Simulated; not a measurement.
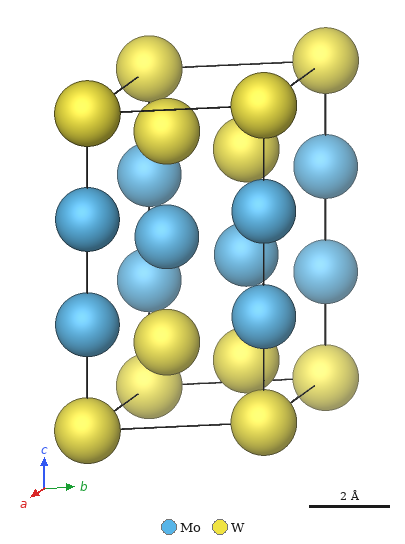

This spheres-only model is shown slightly off an axis. The wireframe shows the conventional unit cell.

Cell parameters: a = 4.49 Å, b = 4.49 Å, c = 8.25 Å, α = 90.00°, β = 90.00°, γ = 120.00°.

> Work out the formula from the picture.

Mo$_{4}$W$_{5}$. The cell holds 4 Mo, 5 W, counting shared atoms by their share.

> Which of the 230 space groups is it?

P-3m1 (No. 164), with Mo on 2c, Mo on 2d, W on 2d, W on 2d and W on 1a.

Starting structure: a structure based on an entry of the Crystallography Open Database. What is shown is the relaxed result from DFT PBE, scalar-relativistic, plane waves, PAW.

The PBE cell relaxation behind this (9 atoms in its input) took 83 s of wall time on 2 threads of Intel Xeon 6975P-C (Granite Rapids), with a peak memory of 1.1 GiB. The host was shared with other jobs. The program was a development build.
